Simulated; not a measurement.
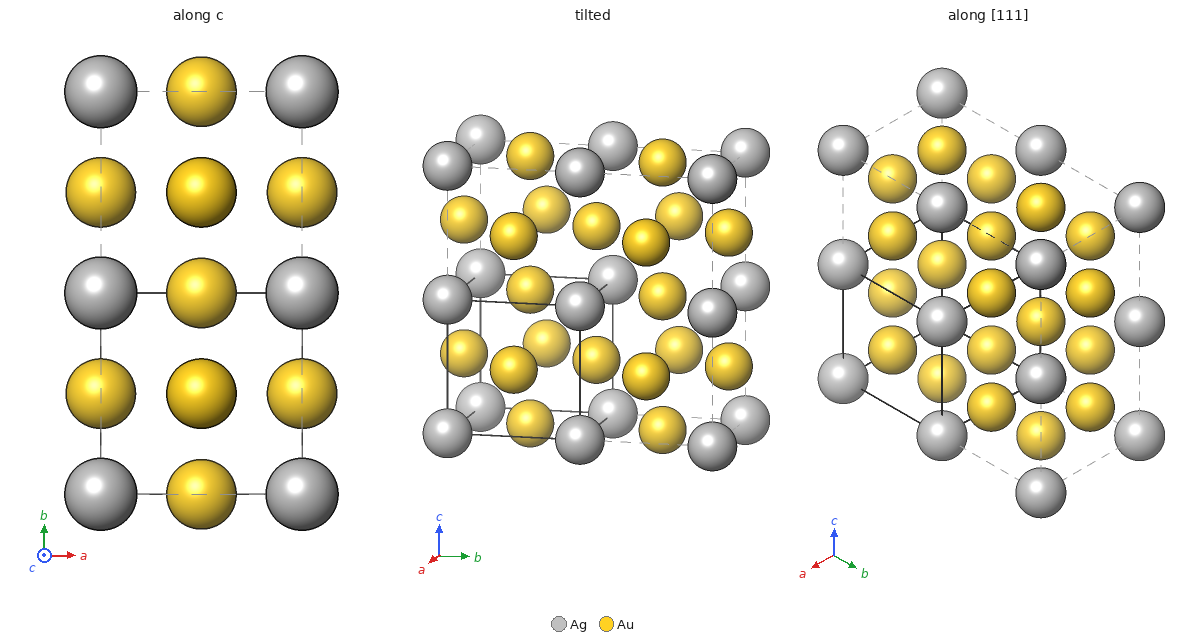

Figure: spheres-only view along the c axis, slightly off an axis and along [111]. The structure is repeated 1×2×2 times; solid lines mark one conventional unit cell.

Describe the crystal.

- Formula: AgAu₃.
- The atoms follow space group Pm-3m (No. 221); the Bravais lattice is primitive cubic.
- The arrangement is known as Cu₃Au (L1₂) type.
- With Z = 1, the cell contains 1 Ag, 3 Au.
- Ag is linked to twelve Au in a cuboctahedral arrangement. The neighbours of Au are eight Au and four Ag in a cuboctahedral arrangement.

Origin of the cell: a structure listed in the Materials Project. The cell was then strained or its atoms displaced on purpose. It was run through an electronic-structure code as a DFT input.

At this level of theory the cell isn't at rest (stretched, at -10 GPa), so its distances can differ from those at equilibrium, the more so the softer the solid.

The PBE single point behind this (4 atoms in its input) took 5.5 s of wall time on one thread (processor not recorded). The command was `dft run input.yaml --threads 1 --pin off --max-ram 1331MiB --backend cpu --events-out ev --progress --plain --runs-dir out`. The program was a development build.
